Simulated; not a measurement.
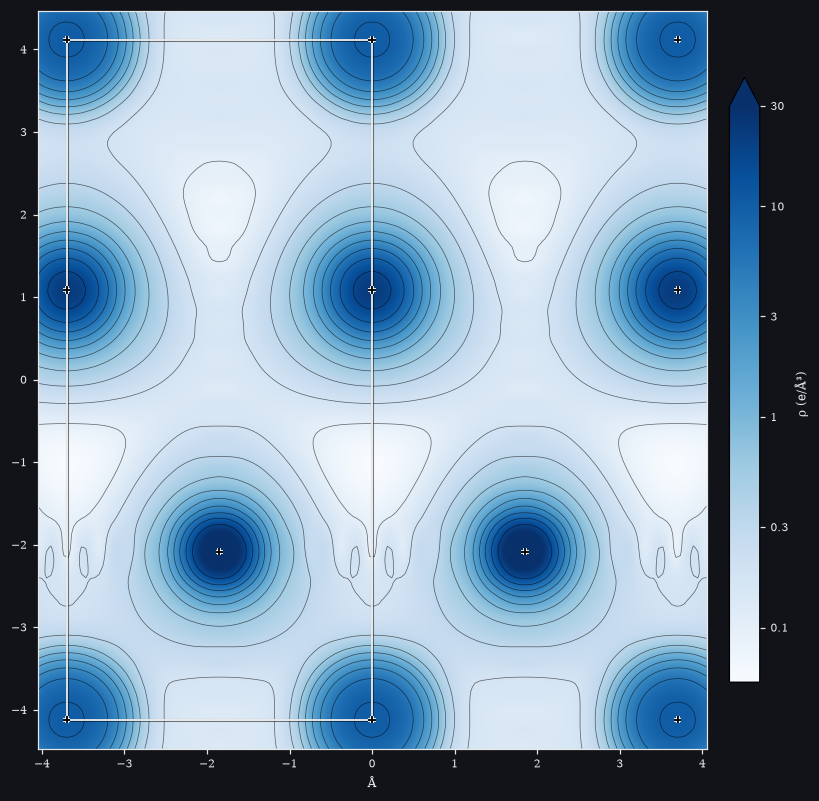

The valence electron density on a plane through atoms (crosses mark nuclei in the plane).

Method: DFT r2SCAN, scalar-relativistic, plane waves, PAW.

Candidates:
A. BaTiO3, a = 4.02 Å, b = 4.02 Å, c = 4.02 Å, α = 89.79°, β = 89.79°, γ = 89.79°. Space group P1; changed on purpose from its base cell (all atoms moved at random, sigma 0.02 A a component); not relaxed (largest force 0.5 eV/Å); computed without spin polarisation.
B. TiGeSb, a = 3.70 Å, b = 3.70 Å, c = 8.24 Å, α = 90.00°, β = 90.00°, γ = 90.00°. Space group P4/nmm; computed without spin polarisation.

Q: Which candidate gave the map?

A: Candidate B: TiGeSb on the (010) plane of the conventional cell, which holds Ti, Ge and Sb. Ti–Ge (2.75 Å): ρ is about 0.27 e/Å³ halfway. Ti–Sb (3.04 Å): the density is about 0.23 e/Å³ at the midpoint, with its minimum of 0.2 e/Å³ about 1.3 Å from Ti.

Wall-clock times: r2SCAN single point (5 atoms), 54 s on one thread of Arm Neoverse V2; r2SCAN cell relaxation (6 atoms), 7.3 min on one thread of Arm Neoverse V1. This isn't a like-for-like benchmark. The hosts were shared, and the program was a development build.
